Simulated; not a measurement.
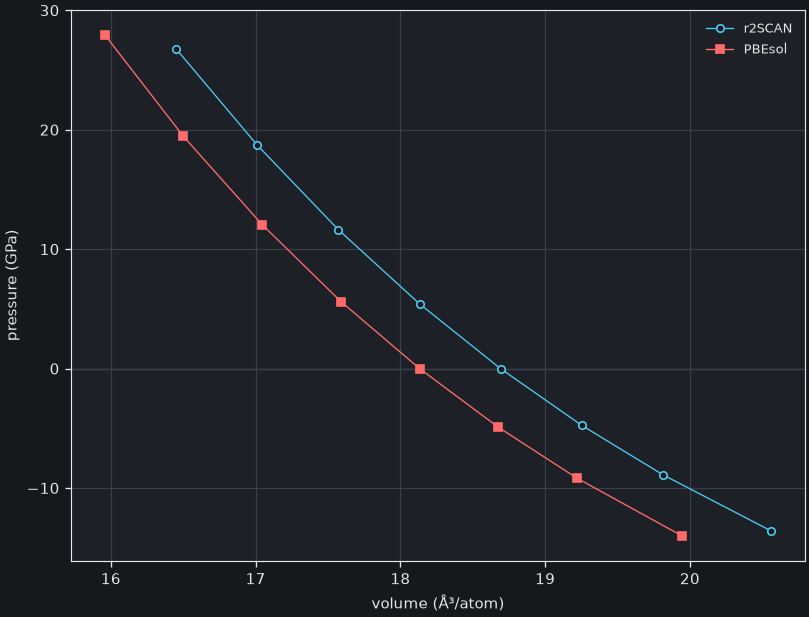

Figure. Pressure against volume, with one curve for each functional, for Nb (space group Fm-3m).

Settings that differ: r2SCAN: wave cutoff 500 eV; PBEsol: wave cutoff 420 eV.

The fitted equilibrium volumes, smallest first, are PBEsol 18.13, r2SCAN 18.69 Å³/atom. The fitted bulk moduli, smallest first, are r2SCAN 169, PBEsol 175 GPa. For r2SCAN, the pressure falls from 26.80 GPa at volume 16.449 Å³/atom to −13.59 GPa at 20.562 Å³/atom, and changes sign near 18.69 Å³/atom. For PBEsol, the pressure falls from 27.97 GPa at volume 15.957 Å³/atom to −14.01 GPa at 19.947 Å³/atom, and changes sign near 18.13 Å³/atom.

Method: third-order Birch-Murnaghan fit to density functional energies at scaled volumes of the given relaxed cell, shape and atoms relaxed at each volume (as far as symmetry leaves them free); energies count from the fitted minimum; plane waves with PAW datasets, Γ-centred k mesh. All runs: no spin polarisation.

| setting | value |
| --- | --- |
| k mesh | 18×18×18 |
| occupations | Gaussian |
| smearing width | 0.1 eV |

Cost: 16 of the runs behind this needed 1 to 30 s of wall time each (median 5 s), on one thread of various Arm Neoverse and Intel Xeon processors. Of these: PBEsol single point (7 runs), 1 to 1.9 s each; r2SCAN cell relaxation, 30 s. Each time covers all that its run computed. The hosts were shared, so the times are rough. The program was a development build.
